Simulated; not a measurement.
```
CELL_PARAMETERS angstrom
3.10899 0.00000 0.00000
-1.55450 2.69247 0.00000
0.00000 0.00000 4.92047
ATOMIC_POSITIONS crystal
Zr 0.00000 0.00000 0.00000
Ti 0.33333 0.66667 0.50000
```

Space group P-6m2; the calculation finds a residual pressure of about −4 GPa at this fixed cell. The cell comes from a database of computed structures, not from a measurement.

Computed with an electronic-structure code, DFT PBEsol, scalar-relativistic, plane waves, PAW.

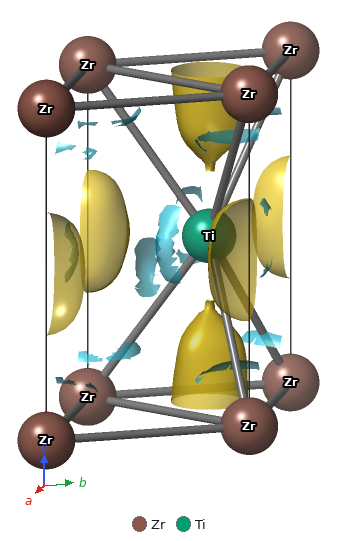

ZrTi. Density of the crystal less the sum of free-atom densities: yellow surfaces at +0.03 and cyan ones at −0.03 e/Å³, in the conventional cell seen slightly off an axis (the regions close to the nuclei are left out). Cores are masked to 1.0 Å (Zr) and 1.0 Å (Ti).

In a PAW calculation such maps are meaningful between the atoms, not at the nuclei.

Where does charge go when the atoms form this crystal?

Answer. Ti–Zr (3.05 Å): Δρ is about zero at the midpoint. Zr–Zr (3.11 Å): Δρ is +0.006 e/Å³ at the midpoint. Ti–Ti (3.11 Å): Δρ is +0.009 e/Å³ at the midpoint. Over the whole cell, outside the masked cores, the largest gain, 0.06 e/Å³, lies 1.8 Å from a zirconium nucleus and 2.5 Å from a titanium one, and the largest loss lies at the edge of the masked core of Ti. The rearranged charge, half the integral of |Δρ|, is about 0.19 e an atom.

The run took 24 s on 1 thread of Arm Neoverse N1 (shared host), peak memory 0.38 GiB.
